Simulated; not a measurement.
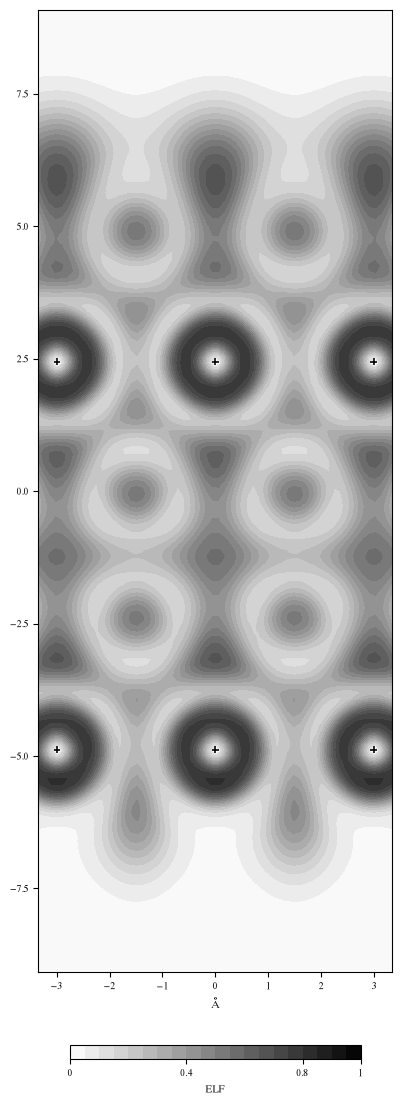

The ELF on a plane through atoms (crosses mark nuclei in the plane).

The calculation used Kohn-Sham DFT of a periodic cell, PBE, built-in PAW.

Candidates:
A. Nb (slab), a = 2.99 Å, b = 2.99 Å, c = 24.77 Å, α = 90.00°, β = 90.00°, γ = 120.00°. 
B. TiSi, a = 3.80 Å, b = 3.61 Å, c = 4.28 Å, α = 90.00°, β = 90.00°, γ = 90.00°. Space group Amm2; a cell that goes back to a database of computed crystals (as listed there, or changed since), not necessarily the ambient phase.
C. ZrCu, a = 5.46 Å, b = 5.46 Å, c = 5.46 Å, α = 90.00°, β = 90.00°, γ = 90.00°. Space group F-43m; a generated structure, not necessarily the stable one; computed pressure about 20 GPa in this cell.

Question: Which candidate gave the map?

Answer: Candidate A: Nb on the (010) plane of the calculation cell, a cut from vacuum to vacuum, which holds Nb. Nb–Nb (2.99 Å): the ELF is about 0.25 at the midpoint: no localised pair shows between them.

Wall-clock times: PBE band structure (2 runs, 2 to 5 atoms), 5.5 to 14 s each on 2 to 4 threads; PBE cell relaxation (2 atoms), 13 s on 2 threads. They ran on Arm Neoverse V1. The times give a sense of scale, and aren't a controlled comparison. The hosts were shared with other jobs. The program was a development build.
